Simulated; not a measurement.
## Energy of TiSi2 along a shift of atoms along one path

System: TiSi2 (Immm, 3 atoms in the cell).
Method: DFT LDA, scalar-relativistic, plane waves, PAW, PAW set soft_1, no spin polarisation.

The 6 runs differ only in the geometry, by a shift of atoms along one path in a fixed cell. The shift s is measured from run 4: Si3 moves along the Cartesian direction (0.00, 0.00, −1.00), and Si2 with it in fixed proportion. The structure derives from a Materials Project entry.

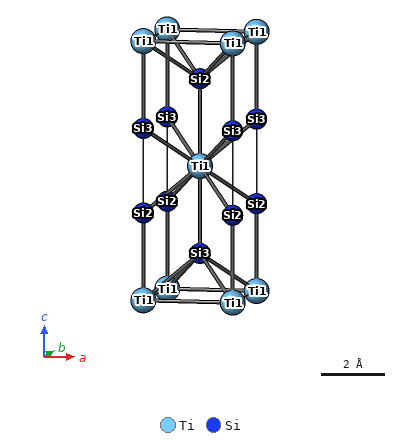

Figure 1. The structure of run 4 (ball-and-stick view of the cell 2 times as large as that of the calculation, set on its symmetry axes, seen slightly off an axis; atoms are numbered from 1 in the order of the input).

## Input of run 4
```yaml
crystal:
  lattice:
    - [-1.4669074091, 1.7000700607, 4.1739757138]
    - [1.4669074091, -1.7000700607, 4.1739757138]
    - [1.4669074091, 1.7000700607, -4.1739757138]
  atoms:
    - { symbol: Ti, position: [0.0, 0.0, 0.0] }
    - { symbol: Si, position: [0.3369712579, 0.3369712579, 0.0] }
    - { symbol: Si, position: [0.6630287421, 0.6630287421, 0.0] }
basis:
  ecutwfc: 520.0
kpoints:
  mp_grid: { grid: [18, 18, 18] }
hamiltonian:
  xc: lda
  pseudopotentials: { kind: paw, paw: { folder: soft_1 } }
scf:
  occupations: { method: gaussian, width: 0.15 }
output:
  forces: true
  stress: true
  eigenvalues: true
```

Command:
```bash
dft run input.yaml --threads 2 --pin off --max-ram 4096MiB --backend cpu --events-out ev --progress --plain --runs-dir out
```

Lattice vectors (Å) and fractional positions of run 4:
```
  -1.466907    1.700070    4.173976
   1.466907   -1.700070    4.173976
   1.466907    1.700070   -4.173976
Ti  0.000000  0.000000  0.000000
Si  0.336971  0.336971  0.000000
Si  0.663029  0.663029  0.000000
```

Run 3 differs from it as follows:
```diff
-    - { symbol: Si, position: [0.3369712579, 0.3369712579, 0.0] }
-    - { symbol: Si, position: [0.6630287421, 0.6630287421, 0.0] }
+    - { symbol: Si, position: [0.3309289791, 0.3309289791, 0.0] }
+    - { symbol: Si, position: [0.6690710209, 0.6690710209, 0.0] }
```

## Results, with one run withheld

| run | shift s of Si3 (Å) | free energy per atom, from the lowest run given (meV) | pressure (GPa) | force along the path (eV/Å) |
| --- | --- | --- | --- | --- |
| 1 | −0.2018 | 63.02 | −2.17 | 2.781 |
| 2 | −0.1009 | 0.96 | −3.87 | 0.920 |
| 3 | −0.0504 | ? | ? | ? |
| 4 | 0.0000 | 0.00 | −3.18 | −0.865 |
| 5 | 0.0504 | 22.26 | −1.86 | −1.788 |
| 6 | 0.1009 | 60.49 | 0.16 | −2.780 |

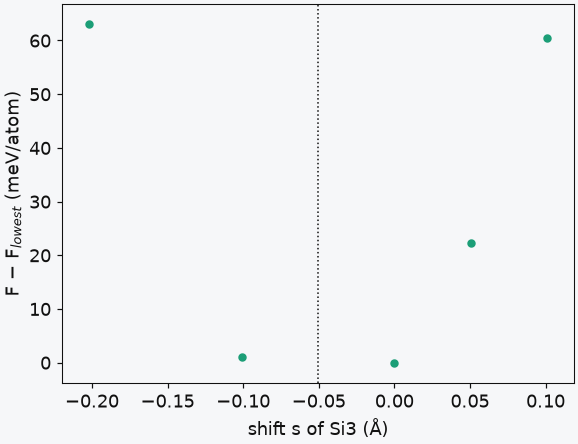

Figure 2. Free energy per atom of the runs given; the dotted line marks run 3.

What should run 3 give?

A cubic polynomial in the coordinate, fitted to the 5 runs given, misses them by at most 0.12 meV per atom. With x = s + 0.0303, it reads F = −6.2244 + 110.12 x + 3017.7 x² + 125.64 x³ (meV per atom). At run 3 it gives −7.22 meV per atom, and the run itself gives −7.00. The slope of the fit gives a force −dF/ds of 0.033 eV/Å along the path (summed over the atoms that move), and the printed forces give 0.030 eV/Å. The fit has its minimum at s = −0.0486 Å.

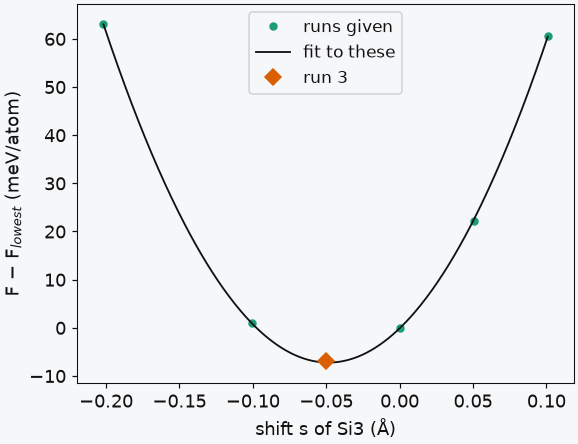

Figure 3. The fit and the withheld run.

## Output, shortened to warnings, some set-up lines, iterations and results (run 3)
```
Warning: [file] the record states the generating functional pbe (its physics header spells it `PBE`), which answers neither for hamiltonian.xc's functional nor for the lda family's — results may be inconsistent (PPs are generated against a specific XC)
Warning: [file] the record states the generating functional pbe (its physics header spells it `PBE`), which answers neither for hamiltonian.xc's functional nor for the lda family's — results may be inconsistent (PPs are generated against a specific XC)
Basis set: ecut = 520 eV, 1133 PW (Γ), FFT grids on a1+a3, a2+a3, a3
Symmetry: 8 space group operations
k-points: 865 of 5832
Initial density: superposition of atomic densities (chi_scale 0.1, normalization cell, long waves kept (reshape's long-wave potential 0.00 eV rms))
[...]
SCF iter   1: F=—  HF=-3669.484279 eV  |F-HF|=—  |Δ(HF+E_count)|=         —  Δρ=3.73e-2  dr2=1.42e0  ethr=3.10e-3  ⟨swp⟩=5.1  Hψ=67315  notcnv=0
SCF iter   2: F=—  HF=-3669.220459 eV  |F-HF|=—  |Δ(HF+E_count)|=   2.64e-1  Δρ=2.39e-2  dr2=3.48e-1  ethr=3.10e-3  ⟨swp⟩=2.0  Hψ=22186  notcnv=0  defer=146
SCF iter   3: F=—  HF=-3669.116160 eV  |F-HF|=—  |Δ(HF+E_count)|=   1.04e-1  Δρ=1.32e-2  dr2=1.39e-1  ethr=1.74e-3  ⟨swp⟩=2.7  Hψ=23258  notcnv=0  defer=146
SCF iter   4: F=—  HF=-3669.088884 eV  |F-HF|=—  |Δ(HF+E_count)|=   2.73e-2  Δρ=1.64e-3  dr2=7.69e-4  ethr=6.94e-4  ⟨swp⟩=2.1  Hψ=18201  notcnv=0  defer=147
SCF iter   5: F=—  HF=-3669.088632 eV  |F-HF|=—  |Δ(HF+E_count)|=   2.52e-4  Δρ=3.91e-4  dr2=7.69e-5  ethr=3.85e-6  ⟨swp⟩=2.1  Hψ=21223  notcnv=0  defer=137
SCF iter   6: F=—  HF=-3669.088620 eV  |F-HF|=—  |Δ(HF+E_count)|=   1.18e-5  Δρ=4.62e-5  dr2=5.54e-7  ethr=3.85e-7  ⟨swp⟩=2.1  Hψ=14480  notcnv=0  defer=137
SCF iter   7: F=-3669.088620 eV  HF=-3669.088620 eV  |F-HF|=6.10e-8  |Δ(HF+E_count)|=   2.20e-8  Δρ=1.27e-5  dr2=7.47e-8  ethr=5.00e-10  ⟨swp⟩=5.9  Hψ=57609  notcnv=0
SCF 1 converged in 7 iterations: F = -3669.088620 eV  dr2 = 7.47e-8
SCF converged after 7 iterations
Free energy (F): -3669.088620 eV
Harris-Foulkes:  -3669.088620 eV  (|F-HF|=6.10e-8)
Internal energy: -3669.072969 eV  (E = F + TS)
E sigma→0 (E₀):  -3669.080794 eV
Entropy (-TS):   -0.015651 eV (-5.217 meV/atom)
Fermi energy:    12.381795 eV
--- Per-component energies (eV) ---
  E_band       = -106.560822
  E_kinetic    = 368.064885
  E_local      = -1076.334867  (includes V_loc(G=0)·N_el)
  E_nonlocal   = 111.690159
  E_hartree    = 457.271514
  E_xc         = -230.947871
  E_vxc        = -246.130646  (∫ρ·V_xc dr)
  E_paw        = -1963.395885  (= ΣΔE_a)
  E_vpaw       = -178.403860  (= ΣTr[D̂ρ^β])
  E_aug_tail   = -0.000003  (compensation charges beyond the density's cutoff)
  E_ewald      = -1335.915513
  E_core_change = 0.494612  (= ΣΔE_core)
  E_smearing   = -0.015651  (= −TS)
  E_closure    = -0.000000  (closes the sum)
  Σ components = -3669.088620   (vs F -3669.088620, Δ=0.00e0)
--- Forces (eV/Å), atoms counted from 1 ---
  atom   1  Ti     0.00000000     0.00000000     0.00000000
  atom   2  Si     0.00000000     0.00000000     0.01480659
  atom   3  Si    -0.00000000     0.00000000    -0.01480659
  max |Σ_I F_I| component: 6.16e-30 eV/Å
--- Stress (GPa, compression-positive) ---
       -3.470542      -0.000000       0.000000
       -0.000000      -3.998877      -0.000000
        0.000000      -0.000000      -4.065295
  P = ⅓ Tr σ = -3.8449 GPa (-38.449 kbar)
```

The program warns: the PAW datasets were made with another functional.

Cost: 6 timed runs behind this (LDA single point; inputs of 3 atoms) took 30 to 46 s of wall time each (median 33 s), on 2 threads of Arm Neoverse N1. The hosts were shared, so the times are rough. The program was a development build.
